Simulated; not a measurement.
Given this structure:

```yaml
crystal:
  lattice:
    - [2.86009, 0.00000, 0.00000]
    - [-1.43004, 2.47691, 0.00000]
    - [0.00000, 0.00000, 6.69516]
  atoms:
    - { symbol: Ga, position: [0.33333, 0.66667, 0.16667] }
    - { symbol: N, position: [0.00000, 0.00000, 0.00000] }
    - { symbol: Ga, position: [0.00000, 0.00000, 0.50000] }
    - { symbol: N, position: [0.66667, 0.33333, 0.33333] }
    - { symbol: Ga, position: [0.66667, 0.33333, 0.83333] }
    - { symbol: N, position: [0.33333, 0.66667, 0.66667] }
```

Before looking at a picture, describe the arrangement of atoms.

Its composition is GaN. Space group: R-3m (No. 166). Lattice: rhombohedral (trigonal R). Counting shared atoms by their share gives 3 Ga, 3 N, or 6 atoms. Ga is coordinated by six N in an octahedral arrangement at 1.99 Å. About every N there are six Ga in an octahedral arrangement at 1.99 Å. The bonds build a three-dimensional framework.

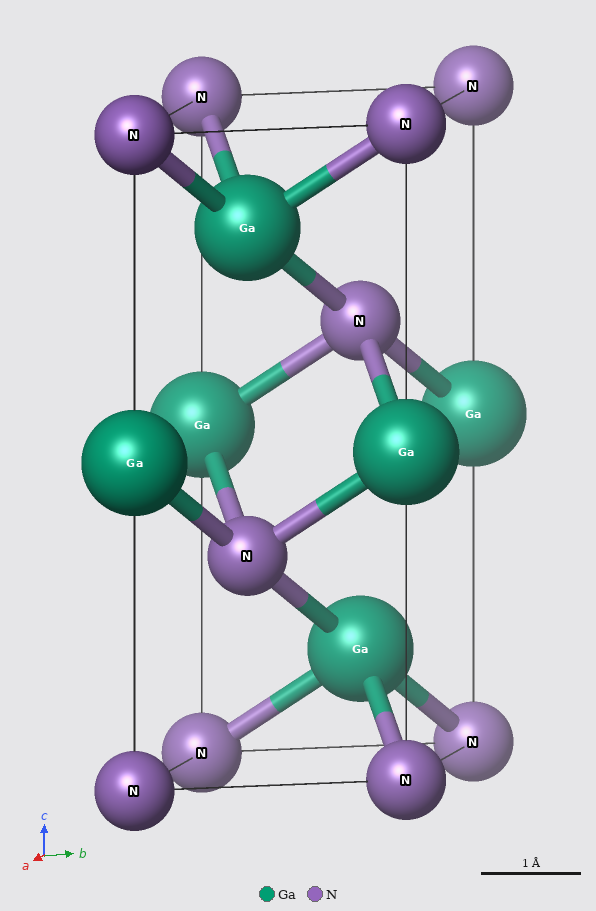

We look at a ball-and-stick model of the crystal slightly off an axis. The conventional unit cell is drawn as a box.

The cell started as a structure as deposited in the Crystallography Open Database. The cell was then strained or its atoms displaced on purpose. It was run through an electronic-structure code as a DFT input.

At this level of theory the cell isn't at rest (compressed, at 59 GPa), so its distances can differ from those at equilibrium, the more so the softer the solid.

Run time: the run behind this (2 atoms in its input) took 2.5 s of wall time on one thread of Intel Xeon 6975P-C (Granite Rapids), with a peak memory of 0.4 GiB. Command: `dft run input.yaml --threads 1 --pin off --max-ram 3072MiB --backend cpu --events-out ev --progress --plain --runs-dir out`. The host was shared, and the program was a development build.
